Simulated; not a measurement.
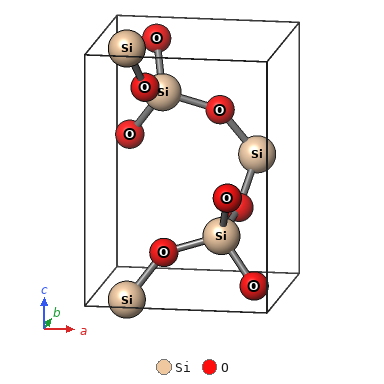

System: SiO₂, space group P4_32_12 (No. 96). The picture shows the cell.

The given structure:
```xyz
12
Lattice="4.9483 0.0000 0.0000 0.0000 4.9483 0.0000 0.0000 0.0000 6.8783" Properties=species:S:1:pos:R:3 pbc="T T T"
Si    0.9706    0.9706    0.0000
Si    1.5036    3.4448    5.1587
Si    3.4448    1.5036    1.7196
Si    3.9777    3.9777    3.4392
O     3.0298    3.6495    4.6967
O     1.9185    1.2988    1.2576
O     3.6495    3.0298    2.1816
O     1.1753    4.3927    6.4163
O     1.2988    1.9185    5.6207
O     0.5557    3.7730    3.9011
O     4.3927    1.1753    0.4620
O     3.7730    0.5557    2.9772
```

One of the inputs:
```
crystal:
  lattice:
    - [4.9483457277, 0.0, 0.0]
    - [0.0, 4.9483457277, 0.0]
    - [0.0, 0.0, 6.8783007875]
  atoms:
    - { symbol: Si, position: [0.1961473708, 0.1961473708, 0.0] }
    - { symbol: Si, position: [0.3038526292, 0.6961473708, 0.75] }
    - { symbol: Si, position: [0.6961473708, 0.3038526292, 0.25] }
    - { symbol: Si, position: [0.8038526292, 0.8038526292, 0.5] }
    - { symbol: O, position: [0.6122954819, 0.7375222713, 0.6828354137] }
    - { symbol: O, position: [0.3877045181, 0.2624777287, 0.1828354137] }
    - { symbol: O, position: [0.7375222713, 0.6122954819, 0.3171645863] }
    - { symbol: O, position: [0.2375222713, 0.8877045181, 0.9328354137] }
    - { symbol: O, position: [0.2624777287, 0.3877045181, 0.8171645863] }
    - { symbol: O, position: [0.1122954819, 0.7624777287, 0.5671645863] }
    - { symbol: O, position: [0.8877045181, 0.2375222713, 0.0671645863] }
    - { symbol: O, position: [0.7624777287, 0.1122954819, 0.4328354137] }
basis:
  ecutwfc: 420
kpoints:
  mp_grid: { grid: [6, 6, 4] }
hamiltonian:
  xc: lda
scf:
  occupations: { method: gaussian, width: 0.02 }
output:
  forces: true
  stress: true
  eigenvalues: true
```

Command:
```bash
dft run input.yaml --threads 2 --pin off --max-ram 5120MiB --backend cpu --events-out ev --progress --plain --runs-dir out
```

Method: energy, stress and cell of a relaxed crystal along a series of strains, atoms and what the cell freedom names relaxed within the symmetry; plane waves with PAW datasets, Γ-centred k mesh; energies extrapolated to zero smearing. Level: LDA, no spin polarisation.

| setting | value |
| --- | --- |
| wave cutoff | 420 eV |
| k mesh | 6×6×4 |
| occupations | Gaussian |
| smearing width | 0.02 eV |
| strain kind | biaxial in the ab plane |
| cell freedom | length and tilt of c free |

Predict the energy change, band gap and volume change against strain. The strain takes the values −3.0, −1.5, 0.0, 1.5, 3.0 %.

The energy rises on both sides of the starting structure, which is therefore the lowest of these points. The energy change is 3.74 meV/atom at strain −3.0 % and 3.67 meV/atom at 3.0 %; the lowest computed point is at strain 0.0 % (0.00 meV/atom), and no other minimum shows among the points. The band gap stays open and runs from 5.694 eV at strain −3.0 % to 5.397 eV at 3.0 %. The volume change rises from −7.11 % at strain −3.0 % to 7.73 % at 3.0 %.

| strain (%) | energy change (meV/atom) | band gap (eV) | volume change (%) |
| --- | --- | --- | --- |
| −3.0 | 3.74 | 5.694 | −7.11 |
| −1.5 | 0.85 | 5.624 | −3.70 |
| 0.0 | 0.00 | 5.548 | 0.00 |
| 1.5 | 0.98 | 5.471 | 3.73 |
| 3.0 | 3.67 | 5.397 | 7.73 |

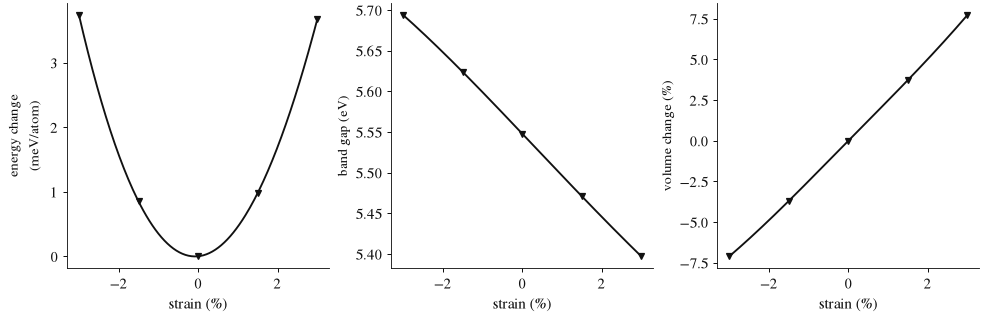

Wall times with 12 atoms in the input: LDA single point, 6.1 s; LDA cell relaxation (4 runs), 74 s to 1.9 min each. They ran on 2 threads of Intel Xeon 6975P-C (Granite Rapids). Each time covers all that its run computed. The hosts were shared, so the times are rough. The program was a development build.
